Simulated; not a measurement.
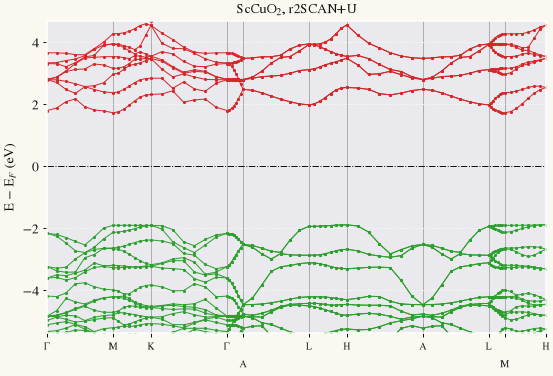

Band structure. Energies are counted from the Fermi level. The path runs straight from each named point to the next.

Q: Which Bravais lattice do the labels of the path belong to?

A: A hexagonal (primitive) lattice: the path Γ–M–K–Γ–A–L–H–A–L–M–H runs through the special points of its Brillouin zone.

The material is ScCuO$_{2}$, space group P6_3/mmc, 8 atoms in the cell, a database entry, rescaled; a = 3.22 Å, b = 3.22 Å, c = 11.41 Å, α = 90.00°, β = 90.00°, γ = 120.00°.

DFT with r2SCAN, PAW plane waves, Ueff = 6.27 eV on Cu d, no spin polarisation, 12×12×4 k mesh, 500 eV cutoff, Fermi-Dirac smearing of 0.1 eV.

Q: Metal, semiconductor or insulator, and what is the gap?

A: A wide-gap semiconductor or insulator. The gap along this path is 3.61 eV, from the valence-band top at H to the conduction-band bottom at M; the smallest direct gap, at M, is only slightly larger at 3.63 eV.

Q: How many bands meet at the valence-band top?

A: Two bands meet at the valence-band top at H: it is doubly degenerate (spin aside).

Q: What are the direct gaps at L, M and Γ?

A: The direct gaps are 3.92 eV at L, 3.63 eV at M and 3.96 eV at Γ.

Q: How much do the top valence band and the lowest conduction band disperse along the path?

A: The top valence band spans 0.9 eV and the lowest conduction band 0.8 eV.

Cost: the run behind this (8 atoms in its input) took 73 s (wall time) on one thread of Intel Xeon 6975P-C (Granite Rapids), with a peak memory of 1.1 GiB. Command: `dft run input.yaml --threads 1 --pin off --max-ram 2560MiB --backend cpu --events-out ev --progress --plain --runs-dir out`. The host was shared, and the program was a development build.
